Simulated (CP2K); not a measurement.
# ZnCu2SnS4 (I-4) in CP2K: reference runs

How does ZnCu2SnS4 come out in PBE? The cell is run as given and disturbed.

All numbers are computed with CP2K 2026.2; they aren't measurements. Logs are shortened: lines on timing, memory, paths and dates and some standing lists are left out, and cuts for length are marked.

## 1. Starting point

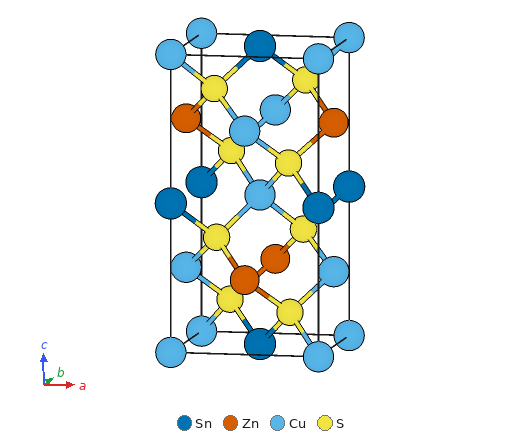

The structure, seen slightly off an axis (tin blue, zinc orange, copper blue, sulfur yellow).

## 2. Single point, PBE

File zncu2sns4_scf.inp:

```
&GLOBAL
  PROJECT zncu2sns4_scf
  RUN_TYPE ENERGY_FORCE
  PRINT_LEVEL LOW
&END GLOBAL
&FORCE_EVAL
  METHOD QS
  STRESS_TENSOR ANALYTICAL
  &DFT
    BASIS_SET_FILE_NAME BASIS_MOLOPT_UZH
    POTENTIAL_FILE_NAME POTENTIAL_UZH
    &MGRID
      CUTOFF 450
      REL_CUTOFF 60
      NGRIDS 4
    &END MGRID
    &QS
      METHOD GPW
      EPS_DEFAULT 1.0E-10
    &END QS
    &KPOINTS
      SCHEME MONKHORST-PACK 7 7 7
      GAMMA_CENTERED T
      SYMMETRY T
      SYMMETRY_BACKEND SPGLIB
    &END KPOINTS
    &SCF
      SCF_GUESS ATOMIC
      EPS_SCF 1.0E-6
      MAX_SCF 100
      ADDED_MOS 28
      CHOLESKY OFF
      EPS_EIGVAL 1.0E-7
      &DIAGONALIZATION ON
        ALGORITHM STANDARD
      &END DIAGONALIZATION
      &MIXING ON
        METHOD BROYDEN_MIXING
        ALPHA 0.4
        BETA 1.5
        NBUFFER 8
      &END MIXING
      &SMEAR ON
        METHOD FERMI_DIRAC
        ELECTRONIC_TEMPERATURE [K] 580.226
      &END SMEAR
    &END SCF
    &XC
      &XC_FUNCTIONAL
        &GGA_X_PBE
        &END GGA_X_PBE
        &GGA_C_PBE
        &END GGA_C_PBE
      &END XC_FUNCTIONAL
    &END XC
    &PRINT
      &KPOINTS ON
      &END KPOINTS
      &MULLIKEN ON
      &END MULLIKEN
      &MO ON
        ENERGIES T
        OCCUPATION_NUMBERS T
        &EACH
          QS_SCF 0
        &END EACH
        ADD_LAST NUMERIC
      &END MO
      &LOWDIN ON
      &END LOWDIN
      &HIRSHFELD ON
        SHAPE_FUNCTION DENSITY
      &END HIRSHFELD
    &END PRINT
  &END DFT
  &SUBSYS
    &CELL
      ABC 6.6478357275 6.6478357275 6.6478357275
      ALPHA_BETA_GAMMA 131.7511595008 131.7511595016 70.6223284679
      PERIODIC XYZ
    &END CELL
    &COORD
      SCALED
      Sn  0.5000000000 0.5000000000 0.0000000000
      Zn  0.2500000000 0.7500000000 0.5000000000
      Cu  0.7500000000 0.2500000000 0.5000000000
      Cu  0.0000000000 0.0000000000 0.0000000000
      S   0.6279900000 0.6283900000 0.5128000000
      S   0.8848100000 0.3720100000 0.0004000000
      S   0.1155900000 0.1151900000 0.4872000000
      S   0.3716100000 0.8844100000 0.9996000000
    &END COORD
    &KIND Sn
      BASIS_SET TZVP-MOLOPT-PBE-GTH-q4
      POTENTIAL GTH-PBE-q4
    &END KIND
    &KIND Zn
      BASIS_SET TZVP-MOLOPT-PBE-GTH-q12
      POTENTIAL GTH-PBE-q12
    &END KIND
    &KIND Cu
      BASIS_SET TZVP-MOLOPT-PBE-GTH-q11
      POTENTIAL GTH-PBE-q11
    &END KIND
    &KIND S
      BASIS_SET TZVP-MOLOPT-PBE-GTH-q6
      POTENTIAL GTH-PBE-q6
    &END KIND
    &PRINT
      &ATOMIC_COORDINATES ON
      &END ATOMIC_COORDINATES
      &CELL ON
      &END CELL
    &END PRINT
  &END SUBSYS
  &PRINT
    &FORCES ON
    &END FORCES
    &STRESS_TENSOR ON
    &END STRESS_TENSOR
  &END PRINT
&END FORCE_EVAL
```

Potentials or basis: POTENTIAL_UZH Sn GTH-PBE-q4, Zn GTH-PBE-q12, Cu GTH-PBE-q11, S GTH-PBE-q6; TZVP-MOLOPT-PBE-GTH basis.

On the command line:

```sh
$ OMP_NUM_THREADS=1 mpirun -n 3 cp2k.psmp -i zncu2sns4_scf.inp -o zncu2sns4_scf.out
```

zncu2sns4_scf.out:

```text

 CP2K| version string:                                       CP2K version 2026.2
 CP2K| Input file name                                         zncu2sns4_scf.inp

 GLOBAL| Force Environment number                                              1
 GLOBAL| Basis set file name                                    BASIS_MOLOPT_UZH
 GLOBAL| Potential file name                                       POTENTIAL_UZH
 GLOBAL| MM Potential file name                                     MM_POTENTIAL
 GLOBAL| Coordinate file name                                      __STD_INPUT__
 GLOBAL| Method name                                                        CP2K
 GLOBAL| Project name                                              zncu2sns4_scf
 GLOBAL| Run type                                                   ENERGY_FORCE
 GLOBAL| FFT library                                                       FFTW3
 GLOBAL| Diagonalization library                                       ScaLAPACK
 GLOBAL| Cholesky decomposition library                                ScaLAPACK
 GLOBAL| DGEMM library                                                      BLAS
 GLOBAL| Direct generalized diagonalization requested                          F
 GLOBAL| Matrix multiplication library                                 ScaLAPACK
 GLOBAL| Global print level                                                  LOW
 GLOBAL| Total number of message passing processes                             3
 GLOBAL| Number of threads for this process                                    1
 GLOBAL| CPU model name                          AMD EPYC 7R43 64-Core Processor

 CELL| Volume [angstrom^3]:                                           160.197217
 CELL| Vector a [angstrom]:       6.648     0.000     0.000   |a| =     6.647836
 CELL| Vector b [angstrom]:       2.206     6.271     0.000   |b| =     6.647836
 CELL| Vector c [angstrom]:      -4.427    -3.136     3.843   |c| =     6.647836
 CELL| Angle (b,c), alpha [degree]:                                   131.751160
 CELL| Angle (a,c), beta  [degree]:                                   131.751160
 CELL| Angle (a,b), gamma [degree]:                                    70.622328
 CELL| Numerically orthorhombic:                                              NO
 CELL| Periodicity                                                           XYZ

 CELL_REF| Volume [angstrom^3]:                                       160.197217
 CELL_REF| Vector a [angstrom     6.648     0.000     0.000   |a| =     6.647836
 CELL_REF| Vector b [angstrom     2.206     6.271     0.000   |b| =     6.647836
 CELL_REF| Vector c [angstrom    -4.427    -3.136     3.843   |c| =     6.647836
 CELL_REF| Angle (b,c), alpha [degree]:                               131.751160
 CELL_REF| Angle (a,c), beta  [degree]:                               131.751160
 CELL_REF| Angle (a,b), gamma [degree]:                                70.622328
 CELL_REF| Numerically orthorhombic:                                          NO
 CELL_REF| Periodicity                                                       XYZ
[... 9 lines left out ...]
 TOTAL NUMBERS AND MAXIMUM NUMBERS

  Total number of            - Atomic kinds:                                   4
                             - Atoms:                                          8
                             - Shell sets:                                     8
                             - Shells:                                        65
                             - Primitive Cartesian functions:                 38
                             - Cartesian basis functions:                    210
                             - Spherical basis functions:                    187

  Maximum angular momentum of- Orbital basis functions:                        3
                             - Local part of the GTH pseudopotential:          0
                             - Non-local part of the GTH pseudopotential:      4

 MODULE QUICKSTEP: ATOMIC COORDINATES IN ANGSTROM

   Atom Kind Element         X             Y             Z       Z(eff)     Mass
      1    1 Sn   50      4.426772      3.135625      0.000000   4.0000 118.7100
      2    2 Zn   30      1.102854      3.135625      1.921280  12.0000  65.3800
      3    3 Cu   29      3.323918      0.000000      1.921280  11.0000  63.5460
      4    3 Cu   29      0.000000      0.000000      0.000000  11.0000  63.5460
      5    4 S    16      3.290771      2.332842      1.970465   6.0000  32.0650
      6    4 S    16      6.700847      2.331713      0.001537   6.0000  32.0650
      7    4 S    16     -1.134225     -0.805291      1.872095   6.0000  32.0650
      8    4 S    16     -0.003848      2.411985      3.841023   6.0000  32.0650

[... 98 lines left out ...]
     6 Broy./Diag. 0.40E+00    8.2     0.02668290      -200.5166334493 -4.87E-01
     7 Broy./Diag. 0.40E+00    9.0     0.02556108      -200.5573644912 -4.07E-02
     8 Broy./Diag. 0.40E+00    9.5     0.00158007      -200.6276236355 -7.03E-02
     9 Broy./Diag. 0.40E+00    9.1     0.00378228      -200.5943629591  3.33E-02
    10 Broy./Diag. 0.40E+00    8.6     0.00095515      -200.6131738079 -1.88E-02
    11 Broy./Diag. 0.40E+00    8.2     0.00024522      -200.6210112299 -7.84E-03
    12 Broy./Diag. 0.40E+00    8.9     0.00031527      -200.6211648159 -1.54E-04
    13 Broy./Diag. 0.40E+00    9.9     0.00015182      -200.6197502997  1.41E-03
    14 Broy./Diag. 0.40E+00    7.0     0.00001911      -200.6194221650  3.28E-04
    15 Broy./Diag. 0.40E+00    8.4     0.00001968      -200.6193917745  3.04E-05
    16 Broy./Diag. 0.40E+00    9.3     0.00000227      -200.6194304218 -3.86E-05
    17 Broy./Diag. 0.40E+00    9.5     0.00000553      -200.6194283719  2.05E-06
    18 Broy./Diag. 0.40E+00    9.6     0.00000226      -200.6193972017  3.12E-05
    19 Broy./Diag. 0.40E+00    9.7     0.00000072      -200.6193931024  4.10E-06

  *** SCF run converged in    19 steps ***

  Electronic density on regular grids:        -61.9999999471        0.0000000529
  Core density on regular grids:               61.9999999919       -0.0000000081
  Total charge density on r-space grids:        0.0000000448
  Total charge density g-space grids:           0.0000000448

  Overlap energy of the core charge distribution:               0.00000002206385
  Self energy of the core charge distribution:               -313.26918620135797
  Core Hamiltonian energy:                                     93.26724698615533
  Hartree energy:                                              54.01495217847619
  Exchange-correlation energy:                                -34.63239312177798
  Electronic entropic energy:                                  -0.00001296603643
  Fermi energy:                                                 0.17296813512397

  Total energy:                                              -200.61939310238631
  Total energy (extrapolated to T->0):                       -200.61938661936810

 MO| EIGENVALUES AND OCCUPATION NUMBERS FOR K POINT 1
 MO|
 MO|  Index      Eigenvalue [a.u.]        Eigenvalue [eV]             Occupation
 MO|      1              -0.354346              -9.642238               2.000000
 MO|      2              -0.336987              -9.169891               2.000000
 MO|      3              -0.320276              -8.715160               2.000000
 MO|      4              -0.319421              -8.691890               2.000000
 MO|      5              -0.135235              -3.679935               2.000000
 MO|      6              -0.101582              -2.764199               2.000000
[... 896 lines left out ...]
 MO|     58               0.697942              18.991962               0.000000
 MO|     59               0.709595              19.309075               0.000000
 MO| Sum:                                                              61.999993
 MO| E(Fermi):            0.172968 a.u.          4.706702 eV

 [... the levels of further k-points ...]

 !-----------------------------------------------------------------------------!
                     Mulliken Population Analysis

 #  Atom  Element  Kind  Atomic population                           Net charge
       1     Sn       1          3.447654                              0.552346
       2     Zn       2         11.455463                              0.544537
       3     Cu       3         10.489621                              0.510379
       4     Cu       3         10.462399                              0.537601
       5     S        4          6.536213                             -0.536213
       6     S        4          6.536213                             -0.536213
       7     S        4          6.536218                             -0.536218
       8     S        4          6.536218                             -0.536218
 # Total charge                             62.000000                 -0.000000

 !-----------------------------------------------------------------------------!

 !-----------------------------------------------------------------------------!
                           Hirshfeld Charges

  #Atom  Element  Kind  Ref Charge     Population                    Net charge
      1       Sn     1       4.000          3.674                         0.326
      2       Zn     2      12.000         11.730                         0.270
      3       Cu     3      11.000         11.049                        -0.049
      4       Cu     3      11.000         11.045                        -0.045
      5       S      4       6.000          6.125                        -0.125
      6       S      4       6.000          6.125                        -0.125
      7       S      4       6.000          6.125                        -0.125
      8       S      4       6.000          6.125                        -0.125

  Total Charge                                                           -0.000
 !-----------------------------------------------------------------------------!

 LOWDIN POPULATION ANALYSIS

 #  Atom  Element  Kind  Atomic population                           Net charge
       1     Sn       1          3.002470                              0.997530
       2     Zn       2         13.673425                             -1.673425
       3     Cu       3         12.592942                             -1.592942
       4     Cu       3         12.594962                             -1.594962
       5     S        4          5.034806                              0.965194
       6     S        4          5.034351                              0.965649
       7     S        4          5.032705                              0.967295
       8     S        4          5.034338                              0.965662
 # Total charge                             62.000000                 -0.000000

 ENERGY| Total FORCE_EVAL ( QS ) energy [hartree]           -200.619397536461349

 FORCES| Atomic forces [hartree/bohr]
 FORCES|   Atom     x               y               z               |f|
 FORCES|      1  1.21892780E-06 -4.43057191E-06 -1.65633469E-06   4.88458770E-06
 FORCES|      2 -6.09178694E-07 -1.01343781E-06 -7.88015120E-06   7.96837109E-06
 FORCES|      3 -4.40609826E-07  8.90900835E-07 -7.28908936E-08   9.96571322E-07
 FORCES|      4 -3.03694147E-06  1.84935421E-06 -6.18141337E-07   3.60904741E-06
 FORCES|      5 -7.18280607E-04 -7.92237232E-03  1.21416997E-02   1.45155358E-02
 FORCES|      6  1.12298709E-02 -6.92066817E-03 -6.05204537E-03   1.45131975E-02
 FORCES|      7 -7.71147073E-03  1.95266616E-03 -1.21344283E-02   1.45094464E-02
 FORCES|      8 -2.80027648E-03  1.28915197E-02  6.05339502E-03   1.45146966E-02
 FORCES| Sum    -3.02471678E-06 -1.55842187E-06 -1.60648771E-06
 FORCES| Total atomic force                                       3.76276402E-06

 STRESS| Analytical stress tensor [bar]
 STRESS|                        x                   y                   z
 STRESS|      x        2.68734639405E+04  -3.44216484396E+02  -1.62689225251E+02
 STRESS|      y       -3.44216484396E+02   2.71142792634E+04  -1.15820865265E+02
 STRESS|      z       -1.62689225251E+02  -1.15820865265E+02   2.73217994172E+04
 STRESS| 1/3 Trace                                             2.71031808737E+04
 STRESS| Determinant                                           1.99038266478E+13

 STRESS| Eigenvectors and eigenvalues of the analytical stress tensor [bar]
 STRESS|                        1                   2                   3
 STRESS| Eigenvalues   2.65757457601E+04   2.73585347407E+04   2.73752621202E+04
 STRESS|      x           0.787737372358     -0.582420671453     -0.200638963452
 STRESS|      y           0.559112762187      0.812709569967     -0.164000225742
 STRESS|      z           0.258578327301      0.017009301834      0.965840531507
```

Wall time 3.2 min (3 MPI ranks of AMD EPYC 7R43 (Zen 3), shared host).

Results:

```
Free energy            : -5459.1314 eV
Pressure               : 2.7 GPa
Largest force          : 0.746 eV/Å
Band gap on the k mesh : 0.27 eV, direct
Mulliken charges       : Sn +0.55; Zn +0.54; Cu +0.51, +0.54; S -0.54 e
Hirshfeld charges      : Sn +0.33; Zn +0.27; Cu -0.05, -0.04; S -0.12 e
```

Forces on the atoms (eV/Å):
```
Sn   0.000  0.000  0.000
Zn   0.000  0.000  0.000
Cu   0.000  0.000  0.000
Cu   0.000  0.000  0.000
S   -0.037 -0.407  0.624
S    0.577 -0.356 -0.311
S   -0.397  0.100 -0.624
S   -0.144  0.663  0.311
```

Caveat: Mulliken charges move with the basis; spin-orbit coupling is left out, which moves the levels of the heavy elements; the basis of atomic orbitals isn't converged, which shifts pressures, moduli and gaps.

[end of part 1 of 2]
